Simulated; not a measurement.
A series of calculations on Zr

## 1. Scan

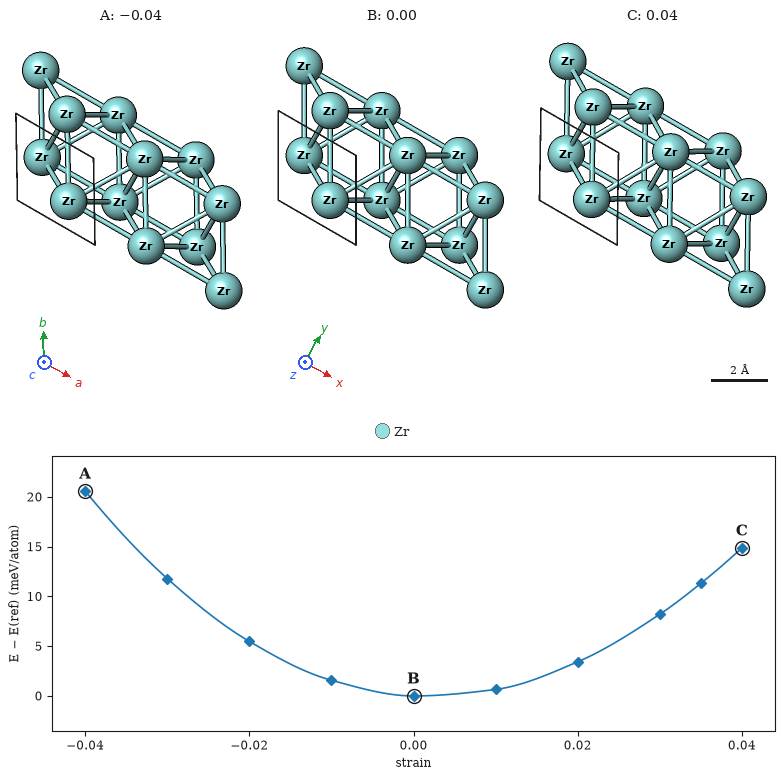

Energy scan for solid Zr (P6_3/mmc), in which the cell is strained along y alone, with the atoms kept at their fractional coordinates. x, y and z are the Cartesian axes of the input. The lettered frames are marked on the plot. Style: ball-and-stick. Shown: the cell of the calculation, repeated 3 × 2 × 1 with one cell outlined, along the c axis.

The calculation used DFT PBE, scalar-relativistic, plane waves, PAW. Set-up: plane-wave cutoff 420 eV; k-point mesh 18 × 18 × 10; occupations gaussian; smearing width 0.15 eV; no spin polarisation. Energies (free energies at the smearing named) are counted from the cell as listed in its source, which wasn't relaxed.

Read off the main features of the energy profile.

Of the computed points the lowest is at the strain 0.00, 0.0 meV/atom. At the ends of the scan the energy is 20.6 meV/atom (−0.04) and 14.9 meV/atom (0.04). The curvature at zero strain, (1/V) d²E/dε², is about 150 GPa; it is C₂₂ with clamped ions. The distortion takes the space group from P6_3/mmc to Cmcm. At the strain −0.04 the cell of the drawing goes b 3.232 → 3.136 Å, γ 120.0° → 121.0°.

The computed points:

```tsv
strain	E − E(ref) (meV/atom)
−0.040	20.6
−0.030	11.8
−0.020	5.5
−0.010	1.6
0.000	0.0
0.010	0.7
0.020	3.4
0.030	8.2
0.035	11.3
0.040	14.9
```

## 2. Scan

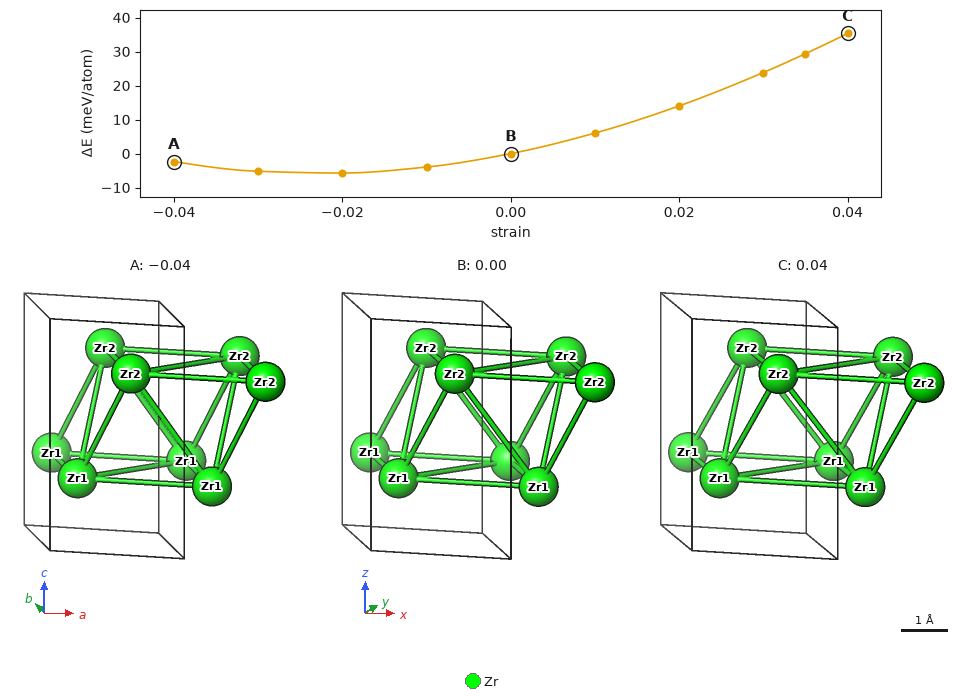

Energy scan for a crystal of Zr (P6_3/mmc), in which the cell is strained along x alone, with the atoms kept at their fractional coordinates. x, y and z are the Cartesian axes of the input. The lettered frames are marked on the plot. Style: ball-and-stick. Shown: the cell of the calculation, repeated 2 × 2 × 1 with one cell outlined, slightly off an axis.

Level of theory: DFT PBEsol, scalar-relativistic, plane waves, PAW. Settings: plane-wave cutoff 420 eV; k-point mesh 18 × 18 × 10; occupations gaussian; smearing width 0.15 eV; no spin polarisation. Energies (free energies at the smearing named) are counted from the cell as listed in its source, which wasn't relaxed.

### What does the scan show?

Of the computed points the lowest is at the strain −0.02, −5.7 meV/atom. At the ends of the scan the energy is −2.3 meV/atom (−0.04) and 35.3 meV/atom (0.04). The unrelaxed reference is under a pressure of −3.3 GPa, which tilts the curve. The distortion takes the space group from P6_3/mmc to Cmcm. At the strain −0.04 the cell of the drawing goes a 3.232 → 3.103 Å, b 3.232 → 3.200 Å, γ 120.0° → 119.0°.

The computed points:

| strain | ΔE (meV/atom) |
| --- | --- |
| −0.040 | −2.3 |
| −0.030 | −5.2 |
| −0.020 | −5.7 |
| −0.010 | −4.0 |
| 0.000 | 0.0 |
| 0.010 | 6.0 |
| 0.020 | 14.0 |
| 0.030 | 23.8 |
| 0.035 | 29.4 |
| 0.040 | 35.3 |

## 3. Energy map

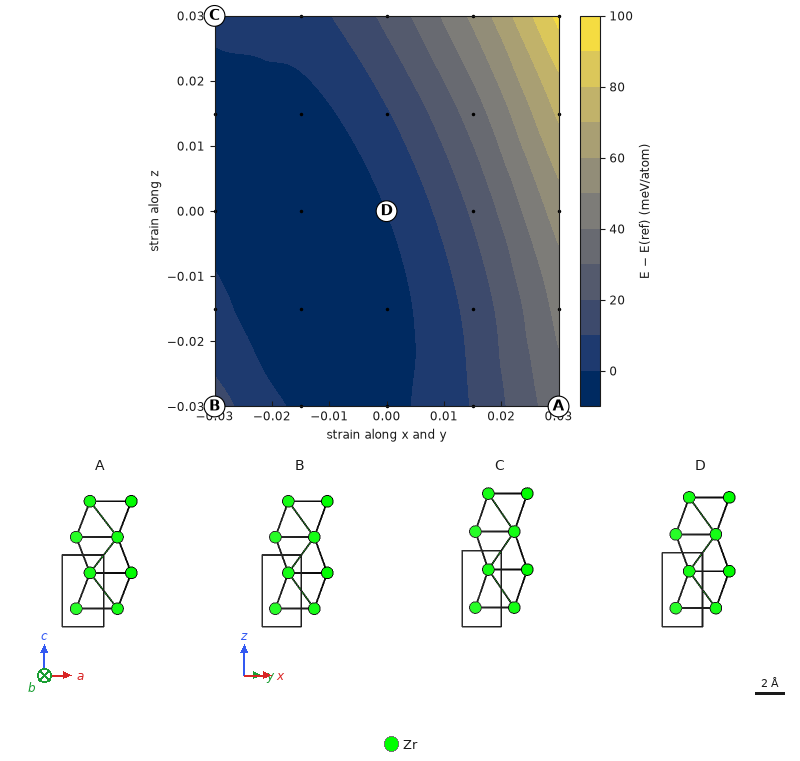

A scan of a crystal of Zr (P6_3/mmc): the cell is strained equally along x and y and separately along z, with the atoms kept at their fractional coordinates. x, y and z are the Cartesian axes of the input. The map is interpolated between the computed points (dots). The lettered frames are marked on it. The picture is a ball-and-stick view of the cell of the calculation, repeated 2 × 2 × 2 with one cell outlined, seen along the b axis.

Theory: DFT PBEsol, scalar-relativistic, plane waves, PAW. Set-up: plane-wave cutoff 420 eV; k-point mesh 18 × 18 × 10; occupations gaussian; smearing width 0.15 eV; no spin polarisation. Energies (free energies at the smearing named) are counted from the cell as listed in its source, which wasn't relaxed.

Where is the lowest point of the map, and what else does it tell?

In pairs of (strain along x and y; strain along z): the lowest computed point lies at (−0.015, 0.000) (−8.4 meV/atom), the highest at (0.030, 0.030) (92.7 meV/atom). The valley is tilted: raising the in-plane strain is made harder by raising the strain along z. Over the ranges scanned the energy rises more along the first axis, the in-plane strain. The pressure runs from −10.0 GPa at (0.030, 0.030) to 6.1 GPa at (−0.030, −0.030). The frames lie at A (0.030, −0.030): 36.0 meV/atom, B (−0.030, −0.030): 13.9 meV/atom, C (−0.030, 0.030): 1.4 meV/atom, D (0.000, 0.000): 0.0 meV/atom.

Wall-clock times with 2 atoms in the input, where recorded: PBEsol single point (34 runs), 7.1 to 26 s each; PBE single point (9 runs), 7.1 to 23 s each. They ran on one thread of Arm Neoverse V1. Launch command: `dft run input.yaml --threads 1 --pin off --max-ram 2560MiB --backend cpu --events-out ev --progress --plain --runs-dir out`. This isn't a like-for-like benchmark. The hosts were shared, and the program was a development build.
